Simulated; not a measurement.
P

Input

```
crystal:
  lattice:
    - [4.8279678941, -4.2924736644, 0.0]
    - [4.8279678941, 4.2924736644, 0.0]
    - [-0.0237225834, 0.0, 5.5806204931]
  atoms:
    - { symbol: P, position: [0.77448729, 0.52033886, 0.25348563] }
    - { symbol: P, position: [0.47966114, 0.22551271, 0.74651437] }
    - { symbol: P, position: [0.22551271, 0.47966114, 0.74651437] }
    - { symbol: P, position: [0.52033886, 0.77448729, 0.25348563] }
    - { symbol: P, position: [0.28502318, 0.28502318, 0.42801571] }
    - { symbol: P, position: [0.71497682, 0.71497682, 0.57198429] }
    - { symbol: P, position: [0.15675413, 0.15675413, 0.7489777] }
    - { symbol: P, position: [0.84324587, 0.84324587, 0.2510223] }
hamiltonian:
  xc: pbe
  pseudopotentials: { kind: paw }
kpoints:
  mp_grid: { grid: [4, 4, 5] }
scf:
  occupations: { method: gaussian, width: 0.02 }
output:
  forces: true
  stress: true
  eigenvalues: true
  write_density: true
  write_potential: true
  elf: true
  volumetric_format: npy
```

Run with:

```sh
dft run input.yaml --threads 4 --pin off --max-ram 11264MiB --backend cpu --events-out ev --progress --plain --runs-dir out
```

Below, planes, directions and counts refer to the conventional cell (a = 9.66 Å, b = 8.58 Å, c = 5.58 Å, α = 90.00°, β = 90.24°, γ = 90.00°).

Space group C2/m; a cell that goes back to a database of computed crystals (as listed there, or changed since), not necessarily the ambient phase; not relaxed (largest force 0.7 eV/Å); computed pressure about 2 GPa in this cell.

Theory: Kohn-Sham DFT of a periodic cell, PBE, built-in PAW.

What will maps of the valence pseudo-density and electron localisation function show?

P–P (2.18 Å): the density is about 0.74 e/Å³ at the midpoint; the ELF peaks at about 0.75 between the atoms.

Does the calculation make it a metal, or give it a gap?

It is gapped, with a Kohn–Sham gap of 3.2 eV on the k-point mesh (the band edges may lie off the mesh, which would make the gap smaller).

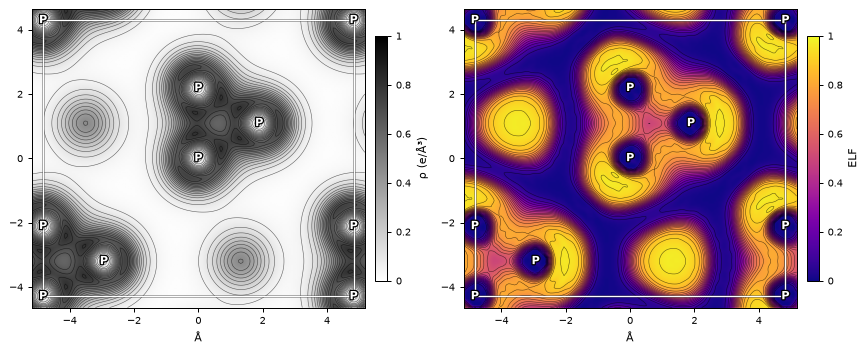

Computed valence pseudo-density and electron localisation function on the (001) plane of the conventional cell, in this order. 

The PBE single point behind this (8 atoms in its input) took 4.7 s (wall time) on 4 threads of Arm Neoverse V1, with a peak memory of 0.58 GiB. The host was shared, so the time is rough. The program was a development build.
